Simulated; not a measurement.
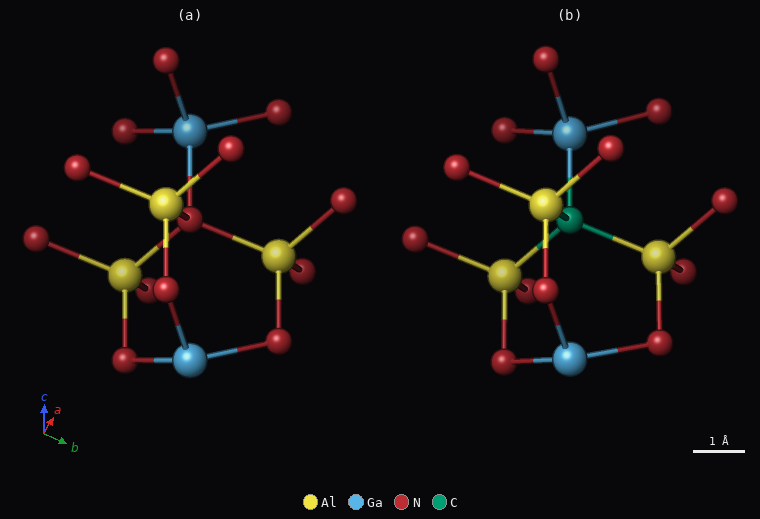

Left: perfect AlGaN$_{2}$. Right: the same region with one point defect, after relaxing the atoms in a supercell of 36 sites. Style: ball-and-stick. Shown: the atoms within 3.3 Å of one point, from a free direction.

Level of theory: DFT PBE, scalar-relativistic, plane waves, PAW. (plane-wave cutoff 420 eV; k-point mesh 2 × 2 × 2; occupations gaussian; smearing width 0.01 eV; mesh shifted by (0.5, 0.5, 0.5); no spin polarisation) The cell is small and the k-mesh coarse, so the numbers are rough. A uniform background neutralises the charged cell. The axes drawn are those of the host's conventional cell.

Question: What kind of defect was made?

Answer: A nitrogen atom is replaced by carbon.

The charge state of the cell is −1.

Question: What does the relaxation do around it?

Answer: In the host the N atom has 3 Al at 1.92 Å, 1 Ga at 1.98 Å; the C atom ends with 3 Al at 1.92 Å, 1 Ga at 1.94 Å. Of the host's atoms, a gallium atom moves furthest from its site, by 0.05 Å.

Wall times with 36 atoms in the input, where recorded: PBE single point, 8.2 s on 4 threads of Arm Neoverse V1; PBE relaxation, 82 s on 4 threads of Intel Xeon at 2.5 GHz (Skylake/Cascade Lake). The times give a sense of scale, and aren't a controlled comparison. The machines were shared with other jobs. The program was a development build.
